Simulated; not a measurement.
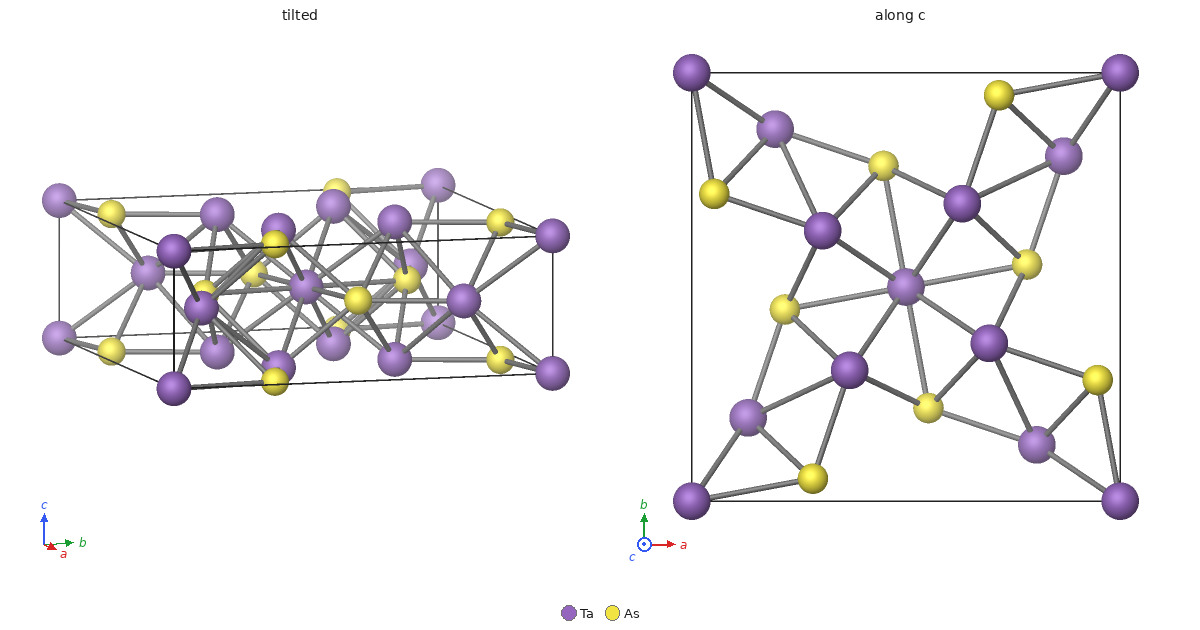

The figure gives a ball-and-stick picture of the atoms, viewed slightly off an axis and along the c axis. The wireframe shows the conventional unit cell. Cell: a = 9.83 Å, b = 9.83 Å, c = 3.45 Å, α = 90.00°, β = 90.00°, γ = 90.00°.

Source of the structure: a structure as deposited in the Crystallography Open Database. Earlier steps of the study, as a rule a relaxation of our own, may have changed the cell and positions, so they can lie some per cent off the listed ones. The program was used for an electronic-structure calculation on it.

**Characterise what is shown.**

The stoichiometry is Ta₅As₄. It is body-centred tetragonal, space group I4/m (No. 87). The cell comprises 2 formula units: 10 Ta, 8 As. Within bonding distance, the neighbour counts come to Ta 9 to 12 (mean 9.6) and As 6. Some metal-metal contacts may not be counted.

Level of theory and settings: unnamed code, DFT r2SCAN, scalar-relativistic, plane waves, PAW, a cutoff energy of 500 eV, k-points about 0.16 Å⁻¹ apart, Gaussian smearing of 0.1 eV, no spin polarisation.

**What is the band gap, if any?**

No gap: in this calculation bands cross the Fermi level.

**What does a Bader analysis give?**

Ta +0.53 to +0.98 e; As -1.11 e.

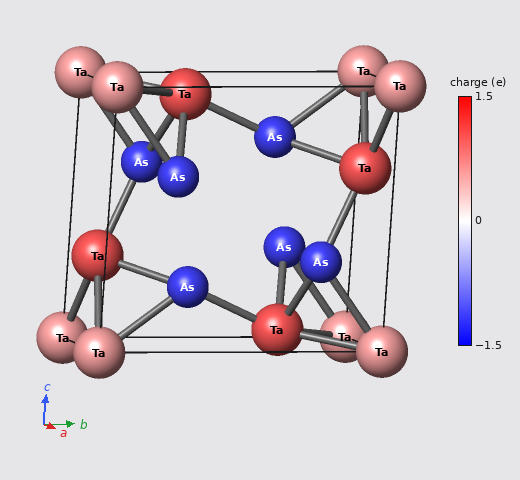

The atoms coloured by those charges. The run's cell of 9 atoms is drawn in a reduced setting, so axes and origin can differ from the first picture.

**Are forces and stress small enough to call this relaxed?**

Yes. All forces vanish to within 0.01 eV/Å. The pressure is 0.0 GPa, close to zero.

Timing: the r2SCAN single point behind this (9 atoms in its input) needed 5.8 min on 2 threads of Intel Xeon 6975P-C (Granite Rapids), with a peak memory of 3.7 GiB. Command: `dft run input.yaml --threads 2 --pin off --max-ram 5120MiB --backend cpu --events-out ev --progress --plain --runs-dir out`. The host was shared, so the time is rough. The program was a development build.
